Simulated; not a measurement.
System: Si₂W, space group I4/mmm (No. 139).

Starting cell:
```cif
data_structure
_symmetry_space_group_name_H-M 'P 1'
_symmetry_Int_Tables_number 1
_cell_length_a 4.5267
_cell_length_b 4.5267
_cell_length_c 4.5267
_cell_angle_alpha 138.415
_cell_angle_beta 138.415
_cell_angle_gamma 60.268
_cell_volume 40.44
loop_
_atom_site_label
_atom_site_type_symbol
_atom_site_fract_x
_atom_site_fract_y
_atom_site_fract_z
_atom_site_occupancy
W1 W 0.00000 0.00000 0.00000 1
Si1 Si 0.66530 0.66530 0.00000 1
Si2 Si 0.33470 0.33470 0.00000 1
```

Computed with an electronic-structure code: plane-wave DFT, no spin polarisation; energies at scaled volumes of the given cell, shape and fractions fixed, counted from the fit's minimum, third-order Birch-Murnaghan fit. Level: PBE.

k mesh 12×12×12; occupations Fermi–Dirac; smearing width 0.05 eV; potentials built-in PAW; wave cutoff 420 eV; density cutoff 1680 eV.

What does the calculation give for the energy and pressure against volume? The volume takes the values 12.67, 12.94, 13.21, 13.48, 13.75, 14.02, 14.29 Å³/atom.

A third-order Birch–Murnaghan fit gives V0 = 13.67 Å³/atom, B0 = 221 GPa and B′ = 4.4. The energy is 58.35 meV/atom at volume 12.67 Å³/atom and 17.51 meV/atom at 14.29 Å³/atom; the lowest computed point is at volume 13.75 Å³/atom (0.27 meV/atom), in a single well. The pressure falls from 19.93 GPa at volume 12.67 Å³/atom to −8.80 GPa at 14.29 Å³/atom, and changes sign near 13.68 Å³/atom.

```json
{"volume (Å³/atom)": "12.67", "energy (meV/atom)": "58.35", "pressure (GPa)": "19.93"}
{"volume (Å³/atom)": "12.94", "energy (meV/atom)": "30.07", "pressure (GPa)": "13.78"}
{"volume (Å³/atom)": "13.21", "energy (meV/atom)": "11.62", "pressure (GPa)": "8.26"}
{"volume (Å³/atom)": "13.48", "energy (meV/atom)": "1.98", "pressure (GPa)": "3.29"}
{"volume (Å³/atom)": "13.75", "energy (meV/atom)": "0.27", "pressure (GPa)": "-1.18"}
{"volume (Å³/atom)": "14.02", "energy (meV/atom)": "5.69", "pressure (GPa)": "-5.19"}
{"volume (Å³/atom)": "14.29", "energy (meV/atom)": "17.51", "pressure (GPa)": "-8.80"}
```

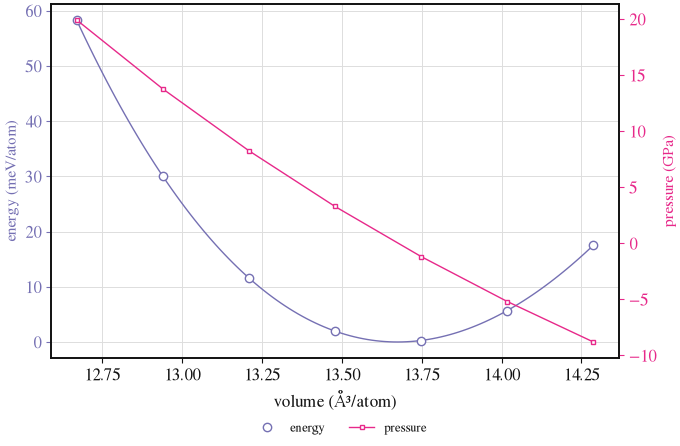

Keep in mind: the atomic fractions, and in a volume scan the shape, are frozen while scaling, which makes layered, chain and framework solids too stiff.

Time and hardware: a run of the PBE equation of state behind this (3 atoms in its input) took 41 s (wall time) on one thread of Intel Xeon at 2.3 GHz. The host was shared, so the time is rough. The program was a development build.
